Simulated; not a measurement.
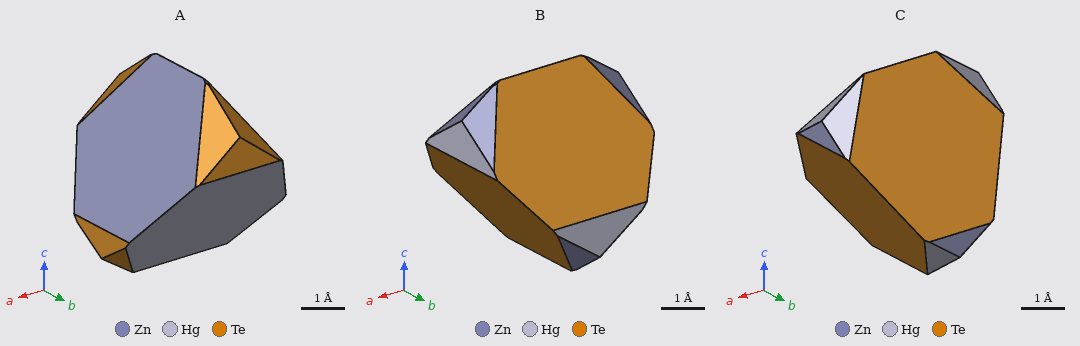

Computed Voronoi cells of the 3 sites of this structure, drawn to one scale and in one orientation; each face has the colour of the neighbour behind it.

ZnHgTe2, space group P-4m2 (No. 115), a = 4.609 Å, b = 4.609 Å, c = 6.579 Å, α = 90.00°, β = 90.00°, γ = 90.00°

```json
{"site": "Zn", "Wyckoff": "1c", "x": "0.5000", "y": "0.5000", "z": "0.5000"}
{"site": "Hg", "Wyckoff": "1a", "x": "0.0000", "y": "0.0000", "z": "0.0000"}
{"site": "Te", "Wyckoff": "2g", "x": "0.0000", "y": "0.5000", "z": "0.2712"}
```

Source: coordinates from a relaxation at fixed volume with the program, DFT PBE, scalar-relativistic, plane waves, PAW.

Q: Which cell belongs to which site?

A: A is Te (10 faces above 1 % of the solid angle, 34.8 Å³, facing Zn 45 %, Hg 43 %, Te 12 %); B is Hg (8 faces above 1 % of the solid angle, 37.3 Å³, mostly facing Te); C is Zn (4 faces above 1 % of the solid angle, 32.8 Å³, mostly facing Te).

Timing: the PBE fixed-volume relaxation behind this (4 atoms in its input) needed 2.4 min (wall time) on one thread (processor not recorded). The program was a development build.
